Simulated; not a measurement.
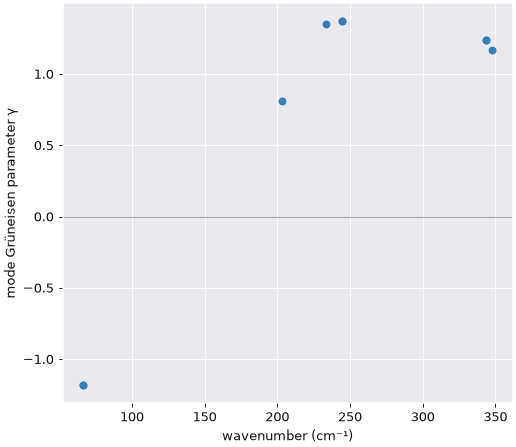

The figure shows the mode Grüneisen parameters against frequency for AlGaAs₂, space group R3m (No. 160).

Starting cell:
```xyz
4
Lattice="2.0287 1.1713 6.6236 -2.0287 1.1713 6.6236 0.0000 -2.3425 6.6236" Properties=species:S:1:pos:R:3 pbc="T T T"
Al    0.0000    0.0000   19.8655
Ga    0.0000    0.0000    9.9385
As    0.0000    0.0000    2.4769
As    0.0000    0.0000   12.4283
```

Calculation: mode Grüneisen parameters, minus d ln(frequency) over d ln(volume), from cells at 0.98 and 1.02 times the rest volume with shape and atoms relaxed, modes matched by rank; plane waves with PAW datasets, Γ-centred k mesh. Level: PBE, no spin polarisation.

```
      setting            value
  wave cutoff           420 eV
       k mesh         12×12×12
  occupations            fixed
phonon method  linear response
       q mesh            1×1×1
```

Question: What range do the mode Grüneisen parameters cover, and does any mode soften under pressure?

Answer: They run from −1.18 to 1.37; 2 of the 9 modes have negative values and soften under compression.

Keep in mind: a crossing between the sampled k points may be missed; response not fully shown to be converged on the k mesh.

Wall time of the runs: PBE cell relaxation (4 atoms), 42 s; PBE fixed-volume relaxation (2 runs, 4 atoms), 41 to 48 s each; PBE phonon run (3 runs), 12 to 26 min each. They ran on 2 threads of Intel Xeon 6975P-C (Granite Rapids). The times give a sense of scale, and aren't a controlled comparison. The hosts were shared, so the times are rough. The program was a development build.
